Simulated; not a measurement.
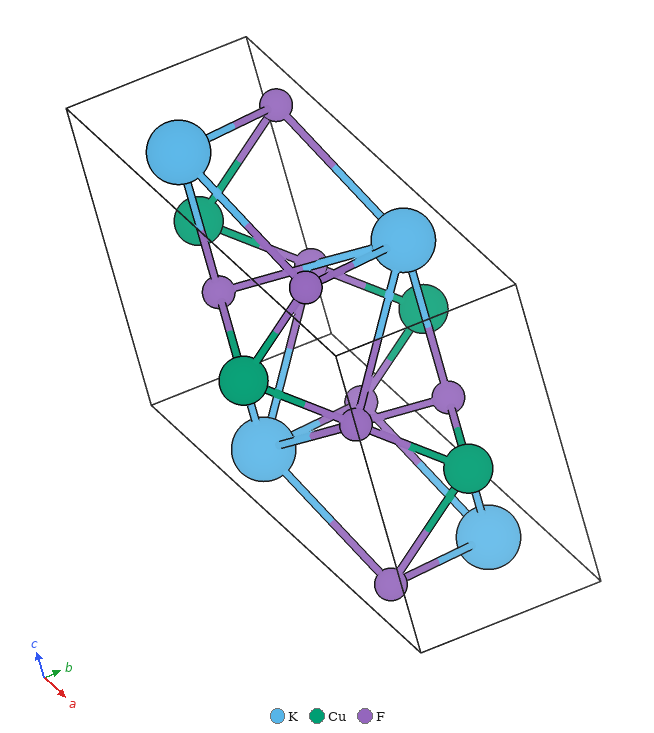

Crystal structure, ball-and-stick style, seen slightly off an axis. The edges of the simulation cell are marked.

```xyz
10
Lattice="-2.9028 2.9028 3.8897 2.9028 -2.9028 3.8897 2.9028 2.9028 -3.8897" Properties=species:S:1:pos:R:3 pbc="T T T"
K     0.0000    0.0000    1.9448
K     0.0000    0.0000    5.8345
Cu    0.0000    2.9028    0.0000
Cu    2.9028    0.0000    0.0000
F     0.0000    2.9028    1.9448
F     2.9028    0.0000    1.9448
F     1.2946    4.1974    0.0000
F     1.6082    1.2946    0.0000
F     1.6082   -1.2946    3.8897
F     1.2946    1.6082    3.8897
```

Results below were computed with DFT, PAW plane waves, PBE; the settings were plane waves to 420 eV, an 8×8×8 k-point mesh, Fermi-Dirac smearing of 0.1 eV, no spin polarisation.

What net charge does each kind of atom have (Bader)?

K +0.89 e; Cu +1.27 e; F -0.72 e.

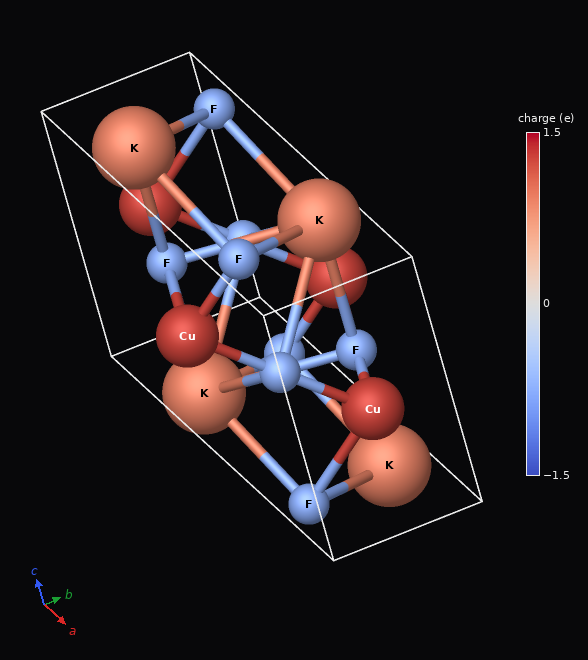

The atoms coloured by those charges.

Where the cell comes from: a structure as deposited in the Crystallography Open Database, scaled to 97.2 % of the listed volume. No relaxation was applied. A calculation with the program used it as input.

At this level of theory the cell isn't at rest (compressed, at 7 GPa), so its distances can differ from those at equilibrium, the more so the softer the solid.

Cost: the run behind this (10 atoms in its input) took 83 s of wall time on one thread (processor not recorded). The command was `dft run input.yaml --threads 1 --pin off --max-ram 2560MiB --backend cpu --events-out ev --progress --plain --runs-dir out`. The program was a development build.
